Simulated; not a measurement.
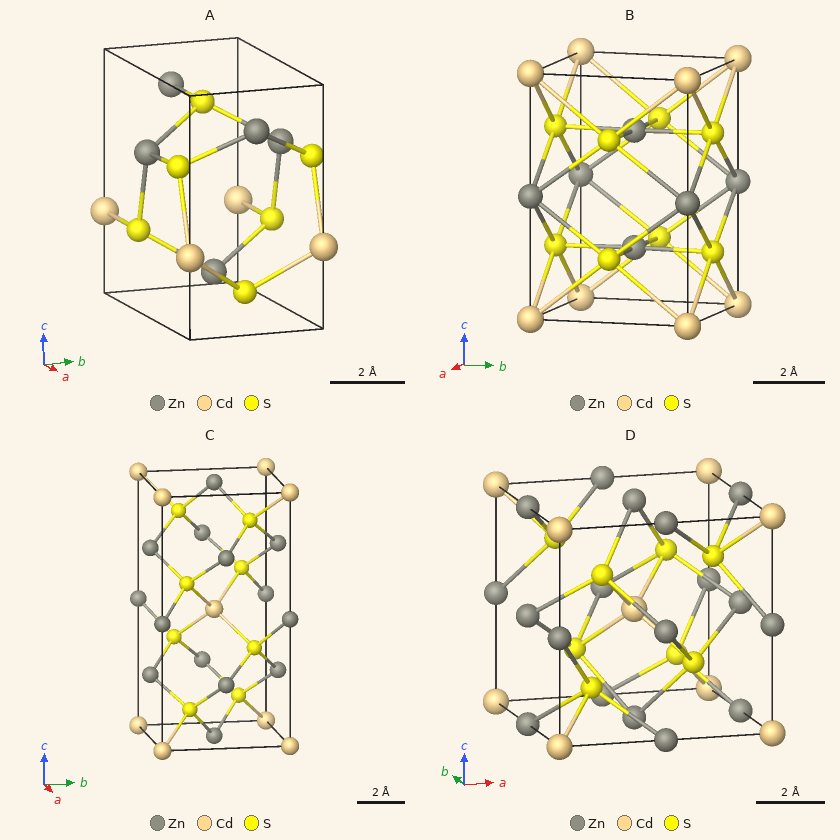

Four structures of Zn3CdS4, each relaxed to rest (conventional cells in solid outline, small ones repeated, each panel with its own scale). Method: DFT PBE, scalar-relativistic, plane waves, PAW, without spin polarisation.

> What are the structures shown?

A: 8 atoms a cell on a primitive monoclinic lattice, Pm; B: 8 atoms a cell on a primitive tetragonal lattice, P4/mmm; C: 16 atoms a cell on a body-centred tetragonal lattice, I-42m; D: 16 atoms a cell on a body-centred cubic lattice, I-43m.

> Rank them by energy, lowest first.

C, then A (+9 meV/atom), B (+706 meV/atom) and D (+718 meV/atom), energies at zero smearing.

> Collect the results in a table.

| panel | structure | E − E(lowest) (meV/atom) | volume (Å³/atom) | gap (eV) |
| --- | --- | --- | --- | --- |
| C | I-42m | 0 | 21.5 | 1.68 |
| A | Pm | 9 | 21.5 | 1.65 |
| B | P4/mmm | 706 | 19.7 | metal |
| D | I-43m | 718 | 18.0 | metal |

Some of these may be structure types tried for this composition rather than known phases, and the most stable form need not be among them. Gaps are taken on the k-mesh or band path of each run.

Cost: 4 timed runs behind this (inputs of 8 atoms) took 77 s to 3.3 min of wall time each, on one thread of various Arm Neoverse and Intel Xeon processors. Launch command: `dft run input.yaml --threads 1 --pin off --max-ram 2560MiB --backend cpu --events-out ev --progress --plain --runs-dir out`. The hosts were shared, so the times are rough. The program was a development build.
